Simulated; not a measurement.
System: rocksalt MgSe, space group Fm-3m, 2 atoms in the primitive cell.

```cif
data_structure
_symmetry_space_group_name_H-M 'Fm-3m'
_symmetry_Int_Tables_number 225
_cell_length_a 5.4510
_cell_length_b 5.4510
_cell_length_c 5.4510
_cell_angle_alpha 90.000
_cell_angle_beta 90.000
_cell_angle_gamma 90.000
_cell_volume 161.97
loop_
_atom_site_label
_atom_site_type_symbol
_atom_site_symmetry_multiplicity
_atom_site_Wyckoff_symbol
_atom_site_fract_x
_atom_site_fract_y
_atom_site_fract_z
_atom_site_occupancy
Se1 Se 4 b 0.50000 0.00000 0.00000 1
Mg1 Mg 4 a 0.00000 0.00000 0.00000 1
```

LDA, built-in PAW, spin-orbit coupling, no magnetisation, 6×6×6 k mesh, 420 eV cutoff, Fermi-Dirac smearing of 0.05 eV.

Predict the main features of the band structure. The path is Γ–X–W–K–Γ–L–U–W–L–K|U–X.

A semiconductor. The gap along this path is 1.52 eV and indirect, from the valence-band top at Γ to the conduction-band bottom at X; the smallest direct gap is 2.23 eV, at Γ. The valence-band top at Γ is fourfold; a twofold level follows 0.44 eV lower. The top valence band spans 2.7 eV and the lowest conduction band 3.5 eV. The direct gaps are 4.15 eV at L, 4.35 eV at K and 4.35 eV at U.

The PAW data sets were made with another functional. LDA, GGA and most meta-GGA functionals understate gaps.

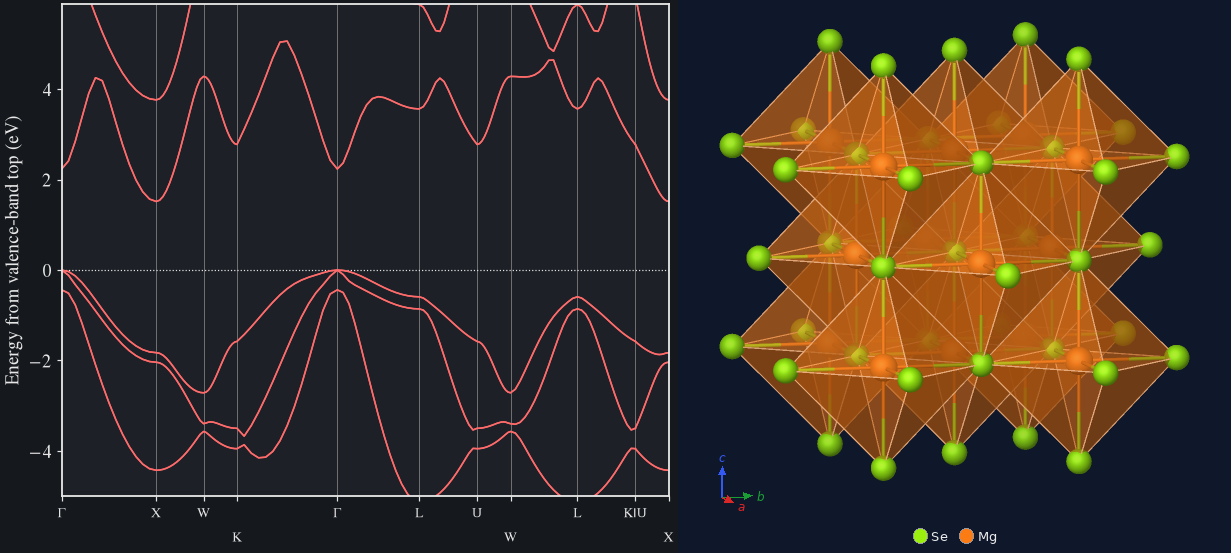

Band structure, beside the structure. Energies are counted from the top of the valence band.

Time and hardware: the LDA band structure with spin-orbit coupling behind this (2 atoms in its input) took 12 s of wall time on 2 threads of Arm Neoverse V1, with a peak memory of 0.38 GiB. Command: `dft run input.yaml --threads 2 --pin off --max-ram 5632MiB --backend cpu --events-out ev --progress --plain --runs-dir out`. The host was shared with other jobs. The program was a development build.
